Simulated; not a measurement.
## MnRh: one change and its effect

System: MnRh (P4/mmm, 2 atoms in the cell).
Method of the first run: DFT, PBE, PAW, plane waves, scalar-relativistic, spin-polarised.

The structure derives from an entry of the Crystallography Open Database. Text and figures count atoms from 1; the logs count them from 0 in places.

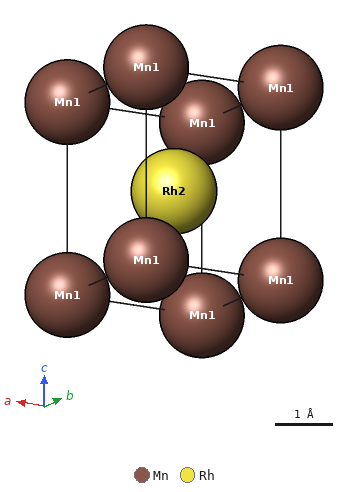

The input geometry (spheres-only view of the cell of the calculation, seen at an oblique angle; atoms are numbered from 1 in the order of the input).

Input, the first run:
```yaml
crystal:
  lattice:
    - [2.77892965, 0.0, 0.0]
    - [0.0, 2.77892965, 0.0]
    - [0.0, 0.0, 3.56]
  atoms:
    - { symbol: Mn, position: [0.0, 0.0, 0.0] }
    - { symbol: Rh, position: [0.5, 0.5, 0.5] }
hamiltonian:
  xc: pbe
  pseudopotentials: { kind: paw }
basis:
  ecutwfc: 420
kpoints:
  mp_grid: { grid: [10, 10, 8] }
scf:
  occupations: { method: gaussian, width: 0.1 }
  lower_state_search: "off"
output:
  forces: true
  stress: true
magnetization:
  spin_polarized: true
```

Launched with:
```bash
dft run input.yaml --threads 2 --pin off --max-ram 5120MiB --backend cpu --events-out ev --progress --plain --runs-dir out
```

Hardware: 2 threads of Arm Neoverse V1, 24 GiB of memory available, shared host.

Output, shortened to warnings, some set-up lines, iterations and results (the first run):
```
Basis set: ecut = 420 eV, 543 PW (Γ), exchange–correlation on 40×40×48 points (8 copies of the dense FFT grid, shifted against one another)
Symmetry: 16 space group operations
k-points: 105 of 800
Initial density: superposition of atomic densities (chi_scale 0.1, normalization cell, long waves kept (reshape's long-wave potential 0.00 eV rms))
[...]
SCF iter   1: F=—  HF=-10316.952711 eV  |F-HF|=—  |Δ(HF+E_count)|=         —  Δρ=3.68e-1 (↑3.68e-1 ↓3.68e-1)  dr2=2.12e2  dr2_m=0.00e0  M=0.000 μB ∫|m|=0.000 μB  β_m=0.30  …
SCF iter   2: F=—  HF=-10308.934348 eV  |F-HF|=—  |Δ(HF+E_count)|=    8.02e0  Δρ=2.53e-1 (↑2.53e-1 ↓2.53e-1)  dr2=6.75e1  dr2_m=0.00e0  M=0.000 μB ∫|m|=0.000 μB  β_m=0.24  …
SCF iter   3: F=—  HF=-10302.342186 eV  |F-HF|=—  |Δ(HF+E_count)|=    6.59e0  Δρ=1.10e-1 (↑1.10e-1 ↓1.10e-1)  dr2=1.29e1  dr2_m=0.00e0  M=0.000 μB ∫|m|=0.000 μB  β_m=0.28  …
SCF iter   4: F=—  HF=-10301.679272 eV  |F-HF|=—  |Δ(HF+E_count)|=   6.63e-1  Δρ=6.53e-2 (↑6.53e-2 ↓6.53e-2)  dr2=5.92e0  dr2_m=0.00e0  M=0.000 μB ∫|m|=0.000 μB  β_m=0.64  …
SCF iter   5: F=—  HF=-10301.470381 eV  |F-HF|=—  |Δ(HF+E_count)|=   2.09e-1  Δρ=3.14e-2 (↑3.14e-2 ↓3.14e-2)  dr2=1.36e0  dr2_m=0.00e0  M=0.000 μB ∫|m|=0.000 μB  β_m=0.55  …
[... 11 lines ...]
SCF iter  17: F=—  HF=-10301.858167 eV  |F-HF|=—  |Δ(HF+E_count)|=   7.14e-7  Δρ=8.44e-5 (↑8.12e-5 ↓8.44e-5)  dr2=8.86e-7  dr2_m=1.52e-6  M=3.329 μB ∫|m|=3.501 μB  β_m=0.73  …
SCF iter  18: F=—  HF=-10301.858168 eV  |F-HF|=—  |Δ(HF+E_count)|=   4.93e-7  Δρ=5.50e-5 (↑5.50e-5 ↓4.26e-5)  dr2=8.02e-8  dr2_m=5.49e-7  M=3.329 μB ∫|m|=3.501 μB  β_m=0.87  …
SCF iter  19: F=—  HF=-10301.858168 eV  |F-HF|=—  |Δ(HF+E_count)|=   3.09e-7  Δρ=3.36e-5 (↑3.36e-5 ↓3.11e-5)  dr2=8.82e-7  dr2_m=1.11e-7  M=3.330 μB ∫|m|=3.502 μB  β_m=0.70  …
SCF iter  20: F=-10301.858168 eV  HF=-10301.858168 eV  |F-HF|=4.64e-8  |Δ(HF+E_count)|=   1.12e-7  Δρ=7.73e-6 (↑7.00e-6 ↓7.73e-6)  dr2=5.73e-8  dr2_m=5.60e-9  M=3.330 μB …
SCF 1 converged in 20 iterations: F = -10301.858168 eV  dr2 = 5.73e-8
SCF converged after 20 iterations
Magnetization: 3.3297 μB (17.6648 up, 14.3352 down)
Absolute magnetization: 3.4984 μB (∫|ρ↑−ρ↓|, with the PAW one-centre terms)
Spin contamination: 0.1864 ħ² per cell (⟨S²⟩ above its minimum at these occupations)
Per-site moments (μB) at R_I (Å): [(3.19890769085034, 1.0936793994934704), (0.06637735775472071, 1.0936793994934704)]
Free energy (F): -10301.858168 eV
Harris-Foulkes:  -10301.858168 eV  (|F-HF|=4.64e-8)
Internal energy: -10301.846271 eV  (E = F + TS)
E sigma→0 (E₀):  -10301.852220 eV
Entropy (-TS):   -0.011897 eV (-5.948 meV/atom)
Fermi energy:    18.962828 eV
--- Per-component energies (eV) ---
  E_band       = -316.948102
  E_kinetic    = 875.247749
  E_local      = -3402.425083  (includes V_loc(G=0)·N_el)
  E_nonlocal   = 599.318388
  E_hartree    = 1302.794467
  E_xc         = -335.031774
  E_vxc        = -423.318830  (∫ρ·V_xc dr)
  E_paw        = -4888.273005  (= ΣΔE_a)
  E_vpaw       = -571.364288  (= ΣTr[D̂ρ^β])
  E_aug_tail   = 0.000853  (compensation charges beyond the density's cutoff)
  E_ewald      = -4453.477867
  E_smearing   = -0.011897  (= −TS)
  E_closure    = -0.000000  (closes the sum)
  Σ components = -10301.858168   (vs F -10301.858168, Δ=0.00e0)
--- Forces (eV/Å), atoms counted from 1 ---
  atom   1  Mn    -0.00000000    -0.00000000     0.00000000
  atom   2  Rh     0.00000000     0.00000000     0.00000000
  max |Σ_I F_I| component: 5.40e-29 eV/Å
--- Stress (GPa, compression-positive) ---
        2.171397       0.000000       0.000000
        0.000000       2.171397       0.000000
        0.000000       0.000000      -4.324216
  P = ⅓ Tr σ = 0.0062 GPa (0.062 kbar)
```

The second run used a changed input.

The two runs side by side:

| quantity | the first run | the second run |
| --- | --- | --- |
| outcome | converged | converged |
| free energy per atom (eV) | −5150.9291 | −5150.6954 |
| energy per atom, smearing taken to zero (eV) | −5150.9261 | −5150.6884 |
| net moment of the cell (μB) | 3.33 | – |
| absolute moment of the cell (μB) | 3.50 | – |
| pressure (GPa) | 0.01 | −20.14 |
| largest force (eV/Å) | 0.000 | 0.000 |
| SCF iterations | 20 | 6 |
| irreducible k-points | 105 | 105 |
| plane waves at Γ | 543 | 543 |
| wall time (shared host) | 6.4 s | 1.4 s |

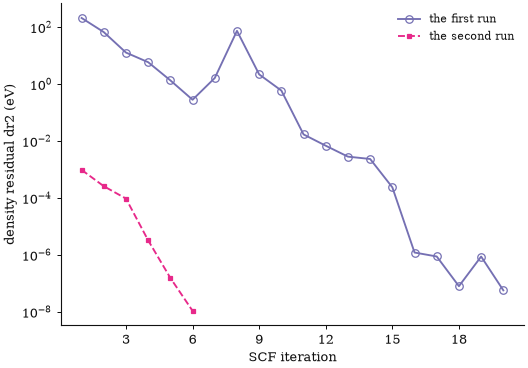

Convergence of the two runs: density residual dr2 against the SCF iteration. The first run takes 20 iterations in all, and the second run takes 6.

What was changed in the input?

The change (lines with − go, lines with + come):
```diff
-magnetization:
-  spin_polarized: true
```

With the same functional and potentials, the second run lies 233.7 meV per atom higher. The pressure goes from 0.01 to −20.14 GPa. The SCF takes 6 iterations against 20. The two runs start from different initial densities, which also moves the count.

Output, shortened to warnings, some set-up lines, iterations and results (the second run):
```
Basis set: ecut = 420 eV, 543 PW (Γ), exchange–correlation on 40×40×48 points (8 copies of the dense FFT grid, shifted against one another)
Symmetry: 16 space group operations
k-points: 105 of 800
Initial density: superposition of atomic densities (neutral atoms: chi_scale 0, normalization atom), corrected by the library's trained network
[...]
SCF iter   1: F=—  HF=-10301.389945 eV  |F-HF|=—  |Δ(HF+E_count)|=         —  Δρ=4.41e-3  dr2=9.78e-4  ethr=1.77e-3  ⟨swp⟩=4.1  Hψ=7790  notcnv=0
SCF iter   2: F=—  HF=-10301.390720 eV  |F-HF|=—  |Δ(HF+E_count)|=   7.75e-4  Δρ=2.33e-3  dr2=2.61e-4  ethr=3.06e-6  ⟨swp⟩=2.1  Hψ=4550  notcnv=0
SCF iter   3: F=—  HF=-10301.390784 eV  |F-HF|=—  |Δ(HF+E_count)|=   6.33e-5  Δρ=1.06e-3  dr2=9.57e-5  ethr=8.15e-7  ⟨swp⟩=2.4  Hψ=3420  notcnv=0
SCF iter   4: F=—  HF=-10301.390774 eV  |F-HF|=—  |Δ(HF+E_count)|=   9.84e-6  Δρ=1.88e-4  dr2=3.26e-6  ethr=2.99e-7  ⟨swp⟩=1.1  Hψ=2172  notcnv=0
SCF iter   5: F=—  HF=-10301.390774 eV  |F-HF|=—  |Δ(HF+E_count)|=   4.90e-7  Δρ=4.34e-5  dr2=1.56e-7  ethr=1.02e-8  ⟨swp⟩=2.4  Hψ=3602  notcnv=0
SCF iter   6: F=-10301.390774 eV  HF=-10301.390774 eV  |F-HF|=2.46e-9  |Δ(HF+E_count)|=   5.80e-8  Δρ=1.23e-5  dr2=1.09e-8  ethr=3.13e-10  ⟨swp⟩=4.0  Hψ=7572  notcnv=0
SCF 1 converged in 6 iterations: F = -10301.390774 eV  dr2 = 1.09e-8
SCF converged after 6 iterations
Free energy (F): -10301.390774 eV
Harris-Foulkes:  -10301.390774 eV  (|F-HF|=2.46e-9)
Internal energy: -10301.362762 eV  (E = F + TS)
E sigma→0 (E₀):  -10301.376768 eV
Entropy (-TS):   -0.028012 eV (-14.006 meV/atom)
Fermi energy:    18.797666 eV
--- Per-component energies (eV) ---
  E_band       = -323.824821
  E_kinetic    = 874.658292
  E_local      = -3390.254392  (includes V_loc(G=0)·N_el)
  E_nonlocal   = 592.775414
  E_hartree    = 1293.972605
  E_xc         = -334.847582
  E_vxc        = -423.107396  (∫ρ·V_xc dr)
  E_paw        = -4884.190083  (= ΣΔE_a)
  E_vpaw       = -565.839797  (= ΣTr[D̂ρ^β])
  E_aug_tail   = 0.000851  (compensation charges beyond the density's cutoff)
  E_ewald      = -4453.477867
  E_smearing   = -0.028012  (= −TS)
  E_closure    = -0.000000  (closes the sum)
  Σ components = -10301.390774   (vs F -10301.390774, Δ=0.00e0)
--- Forces (eV/Å), atoms counted from 1 ---
  atom   1  Mn    -0.00000000     0.00000000     0.00000000
  atom   2  Rh     0.00000000     0.00000000     0.00000000
  max |Σ_I F_I| component: 2.76e-30 eV/Å
--- Stress (GPa, compression-positive) ---
      -25.418358       0.000000       0.000000
        0.000000     -25.418358       0.000000
        0.000000       0.000000      -9.592699
  P = ⅓ Tr σ = -20.1431 GPa (-201.431 kbar)
```

For the first run: Warnings: spin is on but no starting moments are given. For the second run: The run has no spin polarisation, so a magnetic state may lie lower.
